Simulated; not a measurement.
## MoSe₂: single-point calculation

- system: MoSe₂ (3 atoms in the cell)
- method: DFT PBEsol, scalar-relativistic, plane waves, PAW, spin-polarised

The structure derives from an entry of the Crystallography Open Database. Figures and captions count atoms from 1; the log counts them from 0 in places.

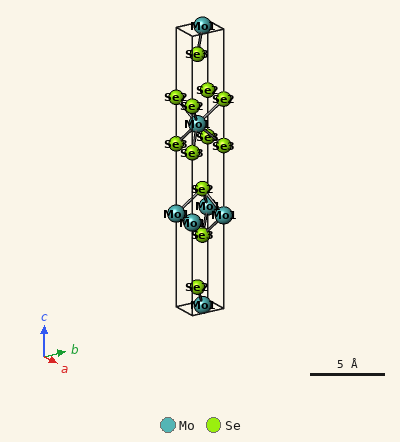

*The structure as given in the input (ball-and-stick view of the cell 3 times as large as that of the calculation, set on its symmetry axes, seen slightly off an axis; atoms are numbered from 1 in the order of the input). An atom can appear more than once, as a periodic image.*

### Results in brief

```tsv
quantity	value
outcome	converged
space group (tolerance 0.01 Å)	R3m (160)
electrons treated	46
free energy	−15747.9998 eV
Fermi energy	12.804 eV
gap on the k-point mesh	0.86 eV
net moment of the cell	0.00 μB
integrated absolute moment	0.00 μB
pressure	2.88 GPa
largest force (length of the vector)	0.820 eV/Å
hardware	4 threads of Intel Xeon @ 2.90GHz (Ice Lake), 192 GiB of memory available, shared host
wall time	6.3 s (CPU time 21 s)
peak memory	0.43 GiB
```

### Notes

The program warns: some starting moments were not kept.

### Input
```yaml
crystal:
  lattice:
    - [1.6460009463, 0.9503190894, 6.464]
    - [-1.6460009463, 0.9503190894, 6.464]
    - [0.0, -1.9006381789, 6.464]
  atoms:
    - { symbol: Mo, position: [0.6667, 0.6667, 0.6667], spin: 1.0 }
    - { symbol: Se, position: [0.2503666667, 0.2503666667, 0.2503666667] }
    - { symbol: Se, position: [0.4167, 0.4167, 0.4167] }
basis:
  ecutwfc: 420
kpoints:
  mp_grid: { grid: [6, 6, 6] }
hamiltonian:
  xc: pbesol
scf:
  occupations: { method: gaussian, width: 0.1 }
  lower_state_search: "off"
output:
  forces: true
  stress: true
  eigenvalues: true
  populations: true
magnetization:
  spin_polarized: true
```

Launched with:
```bash
dft run input.yaml --threads 4 --pin off --max-ram 10240MiB --backend cpu --events-out ev --progress --plain --runs-dir out
```

### Output
```
basis.fft_grid_basis auto: the FFT boxes are laid along the combinations [[1, 0, -1], [0, 1, -1], [0, 0, 1]] of the cell's own vectors, 3.292, 3.292 and 6.738 Å long. The dense box has 24×24×48 points. Along the cell's own vectors, as sized, it would have 48×48×48, 4.00 times as many. Of the 6 symmetry operations that the crystal satisfies within crystal.symmetry.tolerance (time reversal apart; of a slab, those that keep its plane) the dense box along the cell's own vectors carries 6, and the one as laid loses 4 of those. basis.fft_grid_basis: typed keeps the cell's own vectors: state it where this run's energies or levels are differenced outside the engine with another run's, or held beside a run that keeps those vectors.
Engine: dft, x86_64-unknown-linux-gnu
Pseudopotentials: kind: paw
Pseudopotential: Mo, paw, valence charge 14, recommended cutoff 420 eV (normal), Mo.paw
Pseudopotential: Se, paw, valence charge 16, recommended cutoff 420 eV (normal), Se.paw
Functional definition: PBEsol
  exchange = pbesol_x
  correlation = pbesol_c
Crystal: 3 atoms, lattice volume = 60.667 Å³
Basis set: ecut = 420 eV, 1209 PW (Γ), FFT grids on a1−a3, a2−a3, a3, exchange–correlation on 48×48×96 points (8 copies of the dense FFT grid, shifted against one another)
Bands: 29, of which v1, the nominal top of the filled ones, is band 23 counted from 1 (22 counted from 0)
Symmetry: 6 space group operations
Space group: R3m (ITA 160), of the structure as read, at distance tolerance 3.9e-5 Å
Magnetic group: BNS 160.65 (UNI 1295), of the structure as read, at distance tolerance 3.9e-5 Å
k-points: 32 of 216 (time reversal used)
Non-local potential: Mo, projectors of the file, l = 0: 3, l = 1: 2, l = 2: 2, l = 3: 1
Non-local potential: Se, projectors of the file, l = 0: 2, l = 1: 2, l = 2: 3, l = 3: 1
PAW form: soft (Blöchl's): semilocal exchange-correlation on the pseudo side does not see the compensation charge
PAW frozen core: Mo, regenerated for the run's functional, and the local potential with it (the file was generated under x = pbe(κ = 0.804, μ = 0.2195149727645171), c = pbe(β = 0.06672455060314922))
PAW frozen core: Se, regenerated for the run's functional, and the local potential with it (the file was generated under x = pbe(κ = 0.804, μ = 0.2195149727645171), c = pbe(β = 0.06672455060314922))
PAW one-centre angular grid: Mo, 590 points (default); XC on 64 Gauss nodes
PAW one-centre angular grid: Se, 590 points (default); XC on 64 Gauss nodes
Initial density: superposition of atomic densities (chi_scale 0.1, normalization cell)
Starting moments: Σ|m| = 1 μB on 1 of 3 sites
Initial wavefunctions: pseudopotential atomic-orbital guess
Functional: x = pbesol(κ = 0.804, μ = 0.12345679012345678), c = pbesol(β = 0.046)
SCF iter   1: F=—  HF=-15748.857669 eV  |F-HF|=—  |Δ(HF+E_count)|=         —  Δρ=5.58e-2 (↑5.58e-2 ↓2.43e-2)  dr2=4.08e0  dr2_m=3.63e-1  M=0.000 μB ∫|m|=0.248 μB  β_m=0.30  ethr=3.10e-3  ⟨swp⟩=5.6  Hψ=7263  notcnv=0
preconditioner: auto → Resta (q_TF=auto, 2.605 Å⁻¹)  ε∞=5.1  [insulator: Δε(μ)=0.459 eV  Ē_g=9.994 eV  σ=0.100 eV  W_gap=1.00  n_scr=22 (ndim 8)  ℏωp=20.2 eV  f_vac=0.029  D(μ)=0.00/eV (n_scr^D=0)  ε∞_Penn≈5.1]
spin=Collinear: Resta preconditioning applied to the charge; magnetization (m = ρ↑ − ρ↓) channel mixes plain (no charge-response kernel on spin).
SCF iter   2: F=—  HF=-15748.178295 eV  |F-HF|=—  |Δ(HF+E_count)|=   6.79e-1  Δρ=3.00e-2 (↑3.00e-2 ↓1.80e-2)  dr2=7.97e-1  dr2_m=1.83e-1  M=0.000 μB ∫|m|=0.224 μB  β_m=0.30  ethr=3.10e-3  ⟨swp⟩=2.0  Hψ=2866  notcnv=0  defer=106
SCF iter   3: F=—  HF=-15748.041202 eV  |F-HF|=—  |Δ(HF+E_count)|=   1.37e-1  Δρ=1.64e-2 (↑1.64e-2 ↓1.54e-2)  dr2=3.20e-1  dr2_m=9.62e-2  M=0.000 μB ∫|m|=0.187 μB  β_m=0.30  ethr=1.73e-3  ⟨swp⟩=2.0  Hψ=2329  notcnv=0  defer=106
SCF iter   4: F=—  HF=-15747.980794 eV  |F-HF|=—  |Δ(HF+E_count)|=   6.04e-2  Δρ=1.09e-2 (↑1.09e-2 ↓9.03e-3)  dr2=2.25e-2  dr2_m=5.21e-2  M=0.000 μB ∫|m|=0.149 μB  β_m=0.30  ethr=6.95e-4  ⟨swp⟩=2.0  Hψ=2510  notcnv=0  defer=107
SCF iter   5: F=—  HF=-15747.987300 eV  |F-HF|=—  |Δ(HF+E_count)|=   6.51e-3  Δρ=7.93e-3 (↑6.61e-3 ↓7.93e-3)  dr2=5.61e-3  dr2_m=2.85e-2  M=0.000 μB ∫|m|=0.119 μB  β_m=0.30  ethr=4.89e-5  ⟨swp⟩=1.8  Hψ=2802  notcnv=0  defer=107
SCF iter   6: F=—  HF=-15747.992548 eV  |F-HF|=—  |Δ(HF+E_count)|=   5.25e-3  Δρ=5.76e-3 (↑5.76e-3 ↓4.94e-3)  dr2=1.07e-3  dr2_m=1.59e-2  M=0.000 μB ∫|m|=0.095 μB  β_m=0.30  ethr=1.22e-5  ⟨swp⟩=2.0  Hψ=2530  notcnv=0  defer=107
SCF iter   7: F=—  HF=-15747.995491 eV  |F-HF|=—  |Δ(HF+E_count)|=   2.94e-3  Δρ=4.09e-3 (↑3.91e-3 ↓4.09e-3)  dr2=2.92e-4  dr2_m=8.85e-3  M=0.000 μB ∫|m|=0.076 μB  β_m=0.30  ethr=2.32e-6  ⟨swp⟩=2.0  Hψ=2727  notcnv=0  defer=107
Mixer restart at iter 7: flushing history
spin-set hold released at iteration 7 (site moments contracting): the magnetisation degrees of freedom join the quasi-Newton model from the next iteration; the mixer history was flushed
SCF iter   8: F=—  HF=-15747.997208 eV  |F-HF|=—  |Δ(HF+E_count)|=   1.72e-3  Δρ=3.02e-3 (↑3.02e-3 ↓3.00e-3)  dr2=1.01e-4  dr2_m=5.00e-3  M=0.000 μB ∫|m|=0.061 μB  β_m=0.65  ethr=6.34e-7  ⟨swp⟩=2.0  Hψ=2009  notcnv=0  defer=107
SCF iter   9: F=—  HF=-15747.999807 eV  |F-HF|=—  |Δ(HF+E_count)|=   2.60e-3  Δρ=5.52e-4 (↑1.42e-4 ↓5.52e-4)  dr2=5.65e-4  dr2_m=4.11e-5  M=0.000 μB ∫|m|=0.011 μB  β_m=0.56  ethr=2.19e-7  ⟨swp⟩=2.8  Hψ=3386  notcnv=0  defer=107
SCF iter  10: F=—  HF=-15747.999759 eV  |F-HF|=—  |Δ(HF+E_count)|=   4.77e-5  Δρ=1.97e-4 (↑1.97e-4 ↓1.67e-4)  dr2=4.82e-6  dr2_m=1.78e-5  M=0.000 μB ∫|m|=0.007 μB  β_m=0.78  ethr=2.19e-7  ⟨swp⟩=2.1  Hψ=2606  notcnv=0  defer=107
SCF iter  11: F=—  HF=-15747.999788 eV  |F-HF|=—  |Δ(HF+E_count)|=   2.87e-5  Δρ=4.97e-5 (↑4.50e-5 ↓4.97e-5)  dr2=1.10e-6  dr2_m=1.14e-6  M=0.000 μB ∫|m|=0.002 μB  β_m=0.89  ethr=1.05e-8  ⟨swp⟩=2.0  Hψ=3232  notcnv=0  defer=107
iter 12 did not close the SCF: its close was put off for a magnetic moment that had not settled (scf_convergence_deferred on its scf_iter line)
SCF iter  12: F=-15747.999790 eV  HF=-15747.999790 eV  |F-HF|=6.60e-8  |Δ(HF+E_count)|=   2.77e-6  Δρ=4.34e-6 (↑4.29e-6 ↓4.34e-6)  dr2=9.11e-8  dr2_m=1.45e-9  M=0.000 μB ∫|m|=0.000 μB  β_m=0.94  ethr=2.17e-10  ⟨swp⟩=8.8  Hψ=9160  notcnv=0
iter 13 did not close the SCF: its close was put off for a magnetic moment that had not settled (scf_convergence_deferred on its scf_iter line)
SCF iter  13: F=-15747.999790 eV  HF=-15747.999790 eV  |F-HF|=1.18e-8  |Δ(HF+E_count)|=   9.95e-8  Δρ=2.13e-6 (↑2.13e-6 ↓1.77e-6)  dr2=1.15e-8  dr2_m=5.61e-10  M=-0.000 μB ∫|m|=0.000 μB  β_m=0.82  ethr=1.98e-10  ⟨swp⟩=2.7  Hψ=7065  notcnv=0
iter 14 did not close the SCF: its close was put off for a magnetic moment that had not settled (scf_convergence_deferred on its scf_iter line)
SCF iter  14: F=-15747.999790 eV  HF=-15747.999790 eV  |F-HF|=1.37e-9  |Δ(HF+E_count)|=   1.46e-9  Δρ=8.71e-7 (↑8.71e-7 ↓8.33e-7)  dr2=8.16e-10  dr2_m=2.69e-10  M=-0.000 μB ∫|m|=0.000 μB  β_m=0.91  ethr=2.49e-11  ⟨swp⟩=2.5  Hψ=6227  notcnv=0
SCF iter  15: F=-15747.999790 eV  HF=-15747.999790 eV  |F-HF|=7.28e-12  |Δ(HF+E_count)|=   1.72e-9  Δρ=1.04e-7 (↑1.01e-7 ↓1.04e-7)  dr2=2.28e-11  dr2_m=2.46e-12  M=-0.000 μB ∫|m|=0.000 μB  ethr=1.77e-12  ⟨swp⟩=1.5  Hψ=4634  notcnv=0
WARN: the starting moments were not kept: the SCF closed with an absolute magnetisation of 1.7e-6 μB, where they sum to 1 μB in size (1 site). That is at most 0.1 of that sum. Measured as dr2_m measures the in/out step, that magnetisation stands 2.2e-13 eV from none, at or under the dr2_threshold of 1.0e-7 eV: it is no larger than a step whose dr2_m would equal this threshold. The system may hold no moment; this SCF shows only that its start led to no more than that. To try another start: raise the starting moments (crystal.atoms[].spin, magnetization.per_species, magnetization.initial_magnetization, or on a non-collinear deck that types none of these the spinor_matrix: blocks that start its atoms; where the total moment is fixed, keep their sum and leave initial_magnetization as it is; typed ones take the place of any that the run laid by itself, positive ones on a crystal's lanthanoids without a Hubbard term where scf.initial_density.shell_occupations: [] is typed) or, if the notice of its spin-set hold's release reads "site moments contracting" or "site moments show no strong build", lengthen the hold (scf.mixing.spin_hold: { on: { confirm: 4 } }). Each may lead to a state that holds a moment. A second SCF, from the converged charge density, with the starting moments and any scf.initial_density.shell_occupations laid on it anew, would have followed, and was not run: the deck does not ask for one (magnetization.retry_lost_moments is false, the default). To let it run, set magnetization.retry_lost_moments: true and run the deck again, where that key's refused combinations let it; where memory then withholds it, that run's warning says so.
SCF 1 converged in 15 iterations: F = -15747.999790 eV  dr2 = 2.28e-11
  greatest PAW one-centre occupation: 1.000 electrons in one spin orbital (limit 2), on the Se atom at site 1 (counted from 0), in its partial waves of l = 2
```

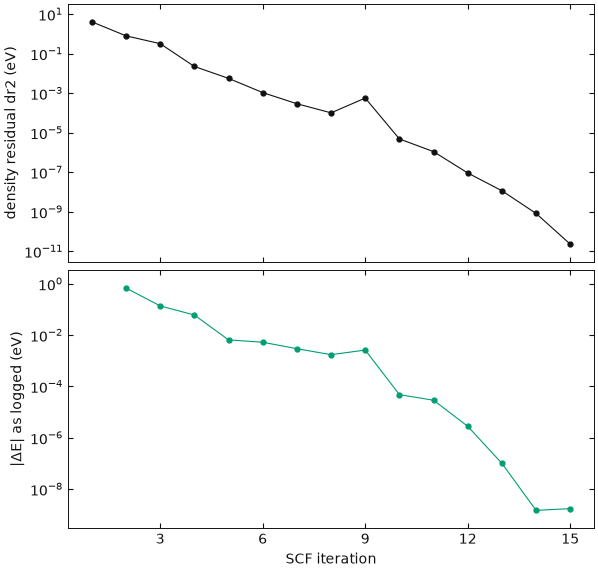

*Convergence of the self-consistent field: density residual dr2 and size of the energy change against the SCF iteration.*

The residual comes down, with one marked jump up, by a factor of about 6, at step 9.

```
SCF converged after 15 iterations
Magnetization: -0.0000 μB (23.0000 up, 23.0000 down)
Absolute magnetization: 0.0000 μB (∫|ρ↑−ρ↓|, with the PAW one-centre terms)
Spin contamination: 0.0000 ħ² per cell (⟨S²⟩ above its minimum at these occupations)
Per-site moments (μB) at R_I (Å): [(-9.134300033509343e-8, 1.0273678012868446), (2.344940825795596e-7, 1.0273678012868446), (2.6307356218185987e-7, 1.0290929667751463)]
Free energy (F): -15747.999790 eV
Harris-Foulkes:  -15747.999790 eV  (|F-HF|=7.28e-12)
Internal energy: -15747.999790 eV  (E = F + TS)
E sigma→0 (E₀):  -15747.999790 eV
Fermi energy:    12.804151 eV
--- Per-component energies (eV) ---
  E_band       = -823.845926
  E_kinetic    = 681.929594
  E_local      = -6103.983924  (includes V_loc(G=0)·N_el)
  E_nonlocal   = -1039.752968
  E_hartree    = 2887.543508
  E_xc         = -390.927756
  E_vxc        = -427.105936  (∫ρ·V_xc dr)
  E_paw        = -6879.854414  (= ΣΔE_a)
  E_vpaw       = 289.981493  (= ΣTr[D̂ρ^β])
  E_aug_tail   = -0.001152  (compensation charges beyond the density's cutoff)
  E_ewald      = -4905.178879
  E_core_change = 2.226200  (= ΣΔE_core)
  E_smearing   = -0.000000  (= −TS)
  E_closure    = -0.000000  (closes the sum)
  Σ components = -15747.999790   (vs F -15747.999790, Δ=0.00e0)
--- Forces (eV/Å), atoms counted from 1 ---
  atom   1  Mo     0.00000000    -0.00000000     0.10780105
  atom   2  Se     0.00000000     0.00000000    -0.81950596
  atom   3  Se     0.00000000    -0.00000000     0.71170540
  max |Σ_I F_I| component: 4.93e-7 eV/Å
--- Stress (GPa, compression-positive) ---
        1.069534       0.000000       0.000000
        0.000000       1.069534      -0.000000
        0.000000      -0.000000       6.499254
  P = ⅓ Tr σ = 2.8794 GPa (28.794 kbar)
--- Band table (eV; the first three rows and the last of 64) ---
  k-point 0 ↑: bands = ["-48.8232", "-35.5513", "-35.5513", "-35.5493", "-35.5493", "-35.5118", "-35.5118", "-35.5087", "-35.5087", "-35.4958", "-35.4911", "-23.0318", "-22.8438", "-22.8438", "-2.7008", "-1.2201", "5.7085", "9.4534", "9.4534", "10.5124", "10.5124", "11.2741", "11.4958", "14.7468", "14.7468", "15.2287", "15.2287", "17.4278", "20.1573"]
  k-point 1 ↑: bands = ["-48.8170", "-35.5512", "-35.5502", "-35.5493", "-35.5482", "-35.5121", "-35.5120", "-35.5091", "-35.5088", "-35.4952", "-35.4905", "-23.0157", "-22.9148", "-22.8597", "-2.3147", "-1.0596", "6.1607", "8.6230", "9.3876", "9.8405", "9.9643", "11.2061", "11.5689", "13.9347", "14.5488", "14.7155", "15.2494", "18.9427", "20.7386"]
  k-point 2 ↑: bands = ["-48.8048", "-35.5512", "-35.5491", "-35.5479", "-35.5460", "-35.5126", "-35.5123", "-35.5097", "-35.5091", "-35.4941", "-35.4894", "-23.0541", "-22.9835", "-22.8914", "-1.3944", "-0.6859", "6.5050", "7.5743", "7.9292", "9.1557", "10.6008", "10.7040", "10.7846", "13.6813", "14.0048", "15.4879", "15.7974", "18.9431", "19.2483"]
  k-point 31 ↓: bands = ["-48.8232", "-35.5513", "-35.5513", "-35.5493", "-35.5493", "-35.5119", "-35.5119", "-35.5086", "-35.5086", "-35.4956", "-35.4913", "-23.0318", "-22.8438", "-22.8438", "-2.4731", "-1.5857", "6.7166", "9.0557", "9.4385", "9.4385", "10.5380", "10.5380", "12.3899", "14.8524", "14.8524", "15.0909", "15.0909", "17.8363", "20.5438"]
--- Löwdin populations: 3 sites ---
  site symbol       q [e]    m [muB]
     0     Mo     13.7949    -0.0000
     1     Se     16.0169     0.0000
     2     Se     16.0143     0.0000
  spilling = 0.003778 (of n_electrons = 46.000000)
```

### File populations.tsv
```
# site	symbol	l	j	q_up	q_dn
# orbitals = lowdin
# n_electrons = 46.000000
# spilling = 0.003778
0	Mo	0_4S	-	0.984333	0.984333
0	Mo	0_5S	-	0.254389	0.254389
0	Mo	1_4P	-	2.996869	2.996869
0	Mo	2_4D	-	2.661884	2.661884
1	Se	0_4S	-	0.902059	0.902059
1	Se	1_4P	-	2.106509	2.106509
1	Se	2_3D	-	4.999904	4.999904
2	Se	0_4S	-	0.902842	0.902842
2	Se	1_4P	-	2.104418	2.104417
2	Se	2_3D	-	4.999901	4.999901
```

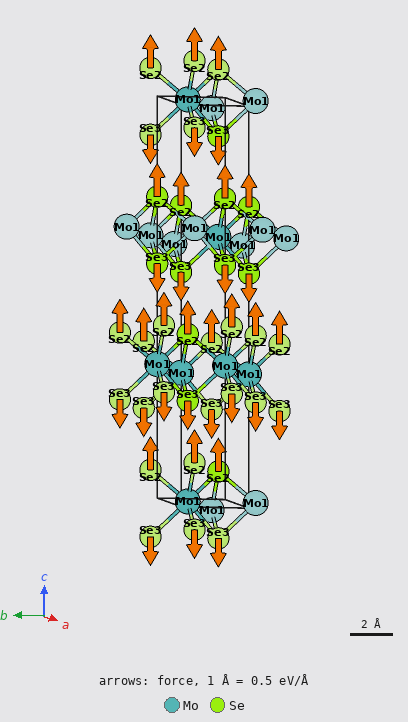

*Forces on the atoms as orange arrows (ball-and-stick view of the cell 3 times as large as that of the calculation, set on its symmetry axes, seen at an oblique angle; neighbours outside the cell are drawn fainter; atoms are numbered from 1 in the order of the input).*

The largest act on Se2 (0.82 eV/Å); Se3 (0.71 eV/Å). The geometry is not a stationary point of this energy.

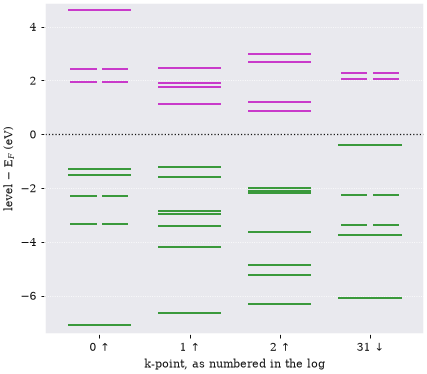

*Kohn–Sham levels near the Fermi level (dotted) at the few k-points that the log prints; levels within 0.02 eV of each other stand side by side.*

Among these points the highest filled and lowest empty levels are 1.29 eV apart; the gap on the full mesh, 0.86 eV, has an edge at a point that isn't printed.
